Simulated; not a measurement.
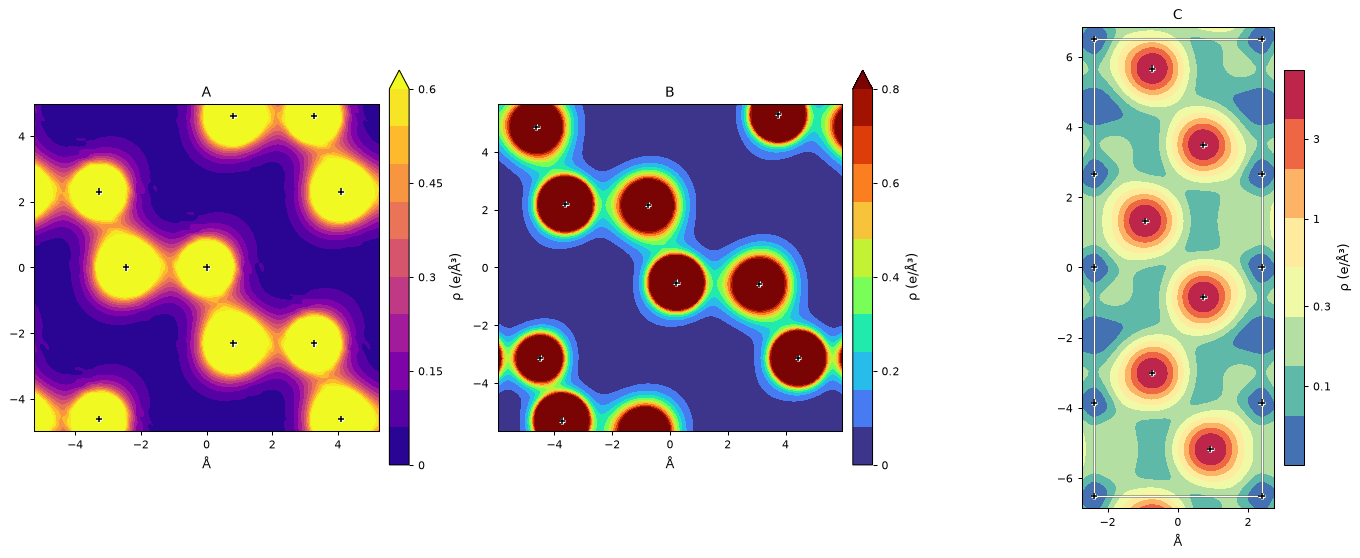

The valence pseudo-density of 3 systems, each on a plane through atoms (crosses mark nuclei in the plane).

All numbers below come from DFT PBEsol, scalar-relativistic, plane waves, PAW.

System 1: GaAs, the (010) plane of the calculation cell. Space group F-43m; a structure from a database of computed crystals, not necessarily the ambient phase.

```
CELL_PARAMETERS angstrom
5.65786 5.65786 -5.65786
-5.65786 -5.65786 -5.65786
-5.65786 5.65786 5.65786
ATOMIC_POSITIONS crystal
Ga 0.25000 0.50000 0.25000
Ga 0.50000 0.25000 0.25000
Ga 0.75000 0.00000 0.25000
Ga 0.75000 0.50000 0.75000
Ga 0.00000 0.50000 0.50000
Ga 0.25000 0.25000 0.50000
Ga 0.50000 0.00000 0.50000
Ga 0.75000 0.75000 0.50000
Ga 0.00000 0.75000 0.25000
Ga 0.50000 0.50000 0.00000
Ga 0.75000 0.25000 0.00000
Ga 0.00000 0.25000 0.75000
Ga 0.25000 0.00000 0.75000
Ga 0.50000 0.75000 0.75000
Ga 0.00000 0.00000 0.00000
Ga 0.25000 0.75000 0.00000
As 0.25000 0.50000 0.00000
As 0.50000 0.25000 0.00000
As 0.75000 0.00000 0.00000
As 0.75000 0.50000 0.50000
As 0.00000 0.50000 0.25000
As 0.25000 0.25000 0.25000
As 0.50000 0.00000 0.25000
As 0.75000 0.75000 0.25000
As 0.00000 0.75000 0.00000
As 0.50000 0.50000 0.75000
As 0.75000 0.25000 0.75000
As 0.00000 0.25000 0.50000
As 0.25000 0.00000 0.50000
As 0.50000 0.75000 0.50000
As 0.00000 0.00000 0.75000
As 0.25000 0.75000 0.75000
```

System 2: Al2O3, the (100) plane of the conventional cell. Space group R-3c; a structure from a database of computed crystals, not necessarily the ambient phase.

System 3: Cd16Te15O (cell with a defect), the (001) plane of the calculation cell. 

```xyz
32
Lattice="-6.4911 6.4911 -6.4911 6.4911 -6.4911 -6.4911 -6.4911 -6.4911 6.4911" Properties=species:S:1:pos:R:3 pbc="T T T"
Cd   -2.9454   -6.7912    2.9454
Cd   -3.2889    3.2022   -6.4902
Cd   -3.2446    0.0434   -3.2022
Cd   -6.4477   -3.2889    3.2446
Cd   -3.2889   -3.2446   -0.0434
Cd   -6.4477   -6.4920    6.4477
Cd    0.0434   -3.2446   -9.6933
Cd   -3.2889   -6.4477   -3.2465
Cd    0.0434   -6.4477   -6.4902
Cd   -2.9454   -9.4365    0.3001
Cd    3.2022   -6.4920   -3.2022
Cd   -6.7912   -2.9454   -3.5457
Cd   -3.2446   -3.2889   -6.5344
Cd   -6.4920   -6.4477   -0.0434
Cd   -0.0009   -3.2889   -3.2022
Cd   -0.3001   -6.7912    0.3001
O    -1.6228   -8.1139    1.6228
Te   -8.0994   -4.7756   -1.7155
Te   -1.6228   -1.6228   -4.8683
Te   -4.7756   -4.9611    1.6372
Te   -1.6083   -4.9611   -1.5300
Te   -4.7756   -8.0994    4.7756
Te   -4.9611    1.5299   -4.8827
Te   -8.1139   -1.6228    1.6228
Te   -4.9611   -1.6372   -1.7156
Te   -1.6373  -11.2666   -1.5299
Te   -1.6228   -1.6228    1.6228
Te   -4.9611   -4.7756   -4.8538
Te   -8.1283    1.5299   -1.7156
Te   -4.7755   -8.1284   -1.5299
Te    1.7156   -4.7755   -4.8829
Te    1.5300   -8.0994   -1.5300
```

Q: Match each panel to its system.

A: Panel A is system 1, GaAs: the plane holds Ga and As. Ga–As (2.45 Å): the density is about 0.5 e/Å³ at the midpoint. Panel B is system 3, Cd16Te15O: the plane holds Cd, O and Te. Cd–O (2.29 Å): the density is about 0.41 e/Å³ at the midpoint. Panel C is system 2, Al2O3: the plane holds Al and O. Al–O (1.86 Å): ρ at the midpoint is about 0.64 e/Å³.

Wall time of the runs: PBEsol cell relaxation (10 atoms), 6.4 s; PBEsol single point (32 atoms), 10 s; PBEsol relaxation (32 atoms), 1.9 min. They ran on 8 threads of Arm Neoverse V2. Launch command: `dft run input.yaml --threads 8 --pin off --max-ram 16384MiB --backend cpu --events-out ev --progress --plain --runs-dir out`. Each time covers all that its run computed. The hosts were shared, and the program was a development build.
